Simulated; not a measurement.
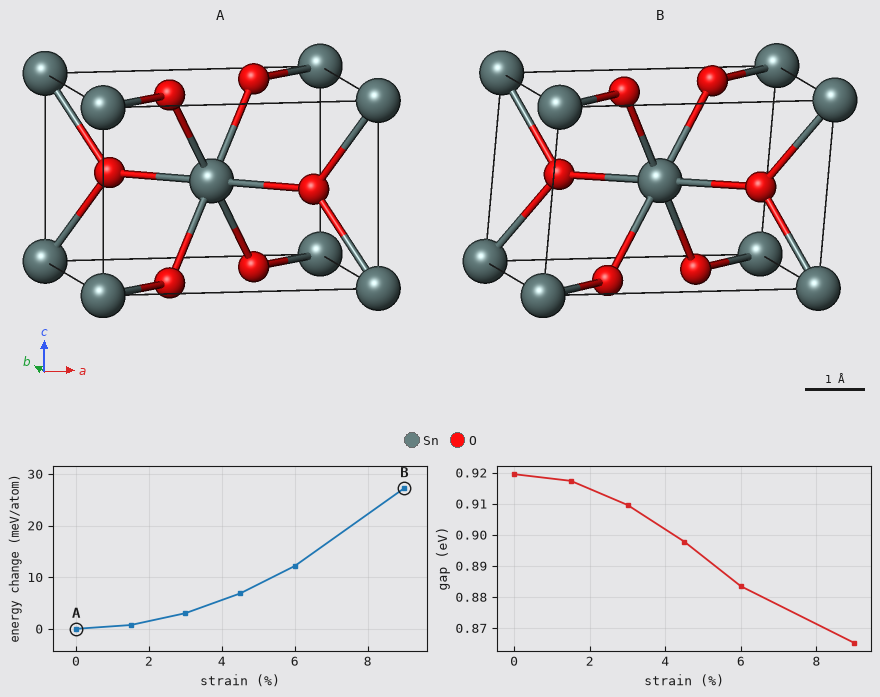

Members of a series of calculations on solid SnO2 (set up in P4_2/mnm), marked on the first curve. The picture is a ball-and-stick view of the cell of the calculation, seen slightly off an axis.

All numbers below come from an electronic-structure code, DFT PBEsol, scalar-relativistic, plane waves, PAW. Settings: plane-wave cutoff 420 eV; k-point mesh 6 × 6 × 8; occupations gaussian; smearing width 0.02 eV; no spin polarisation.

> Which kind of strain is it, and how does the structure respond?

Shear of c along a, cell held, atoms relaxed. A (strain 0.0 %): energy change 0.0 meV/atom, volume 12.17 Å³ per atom, gap 0.92 eV. B (strain 9.0 %): energy change 27.2 meV/atom, volume 12.17 Å³ per atom, gap 0.87 eV. The rest compares A with B. The drawn cell changes at constant volume: a = b unchanged at 4.768 Å, c 3.212 → 3.225 Å (+0.4 %), β 90.0° → 84.9°. Some distances before and after: O–Sn 2.069 → 2.039 to 2.112 Å.

Time and hardware: 6 of the runs behind this (inputs of 6 atoms) took 11 to 48 s of wall time each (median 29 s), on one thread of Arm Neoverse N1 (where recorded). Some hosts were shared, so the times are rough. The program was a development build.
